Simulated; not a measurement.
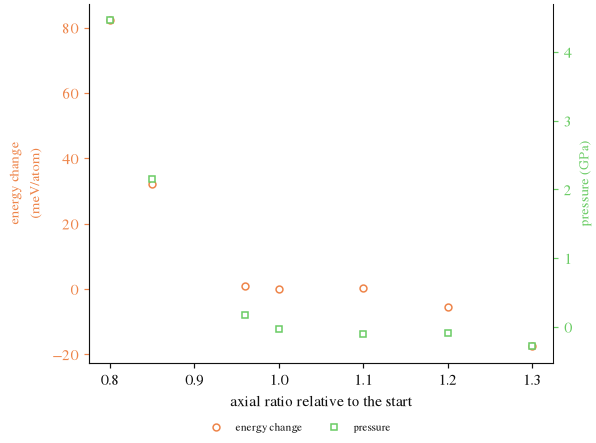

The picture above shows the energy change and pressure against relative axial ratio for Cu, space group I4/mmm (No. 139).

Structure:
```yaml
crystal:
  lattice:
    - [-1.47553, 1.47553, 1.37956]
    - [1.47553, -1.47553, 1.37956]
    - [1.47553, 1.47553, -1.37956]
  atoms:
    - { symbol: Cu, position: [0.00000, 0.00000, 0.00000] }
```

Calculation: deformation of a crystal at fixed volume, lengths along the axis scaled against those across it, fractional coordinates fixed, by plane-wave density functional theory with PAW datasets, free energies less that of the undisturbed cell, pressure positive in compression; scalar-relativistic. Level: PBE, no spin polarisation.

wave cutoff 420 eV; k mesh 32×32×32; occupations Gaussian; smearing width 0.15 eV; k shift (0, 0, 0) (mesh steps); start relaxed; path tetragonal; axis direction (0, 0, 1) (Cartesian unit vector).

The points at relative axial ratio 0.92 and 1.05 are left out of the plot. What values does the calculation give there?

```csv
axial ratio relative to the start,energy change (meV/atom),pressure (GPa)
0.92,5.18,0.560
1.05,0.37,-0.098
```

Note: the atomic fractions, and in a volume scan the shape, are frozen while scaling, which makes layered, chain and framework solids too stiff.

Cost: 9 of the runs behind this (PBE single point) took 14 to 23 s of wall time each (median 15 s), on one thread of Intel Xeon Platinum 8488C (Sapphire Rapids). Launch command: `dft run input.yaml --threads 1 --pin off --max-ram 2560MiB --backend cpu --events-out ev --progress --plain --runs-dir out`. The hosts were shared with other jobs. The program was a development build.
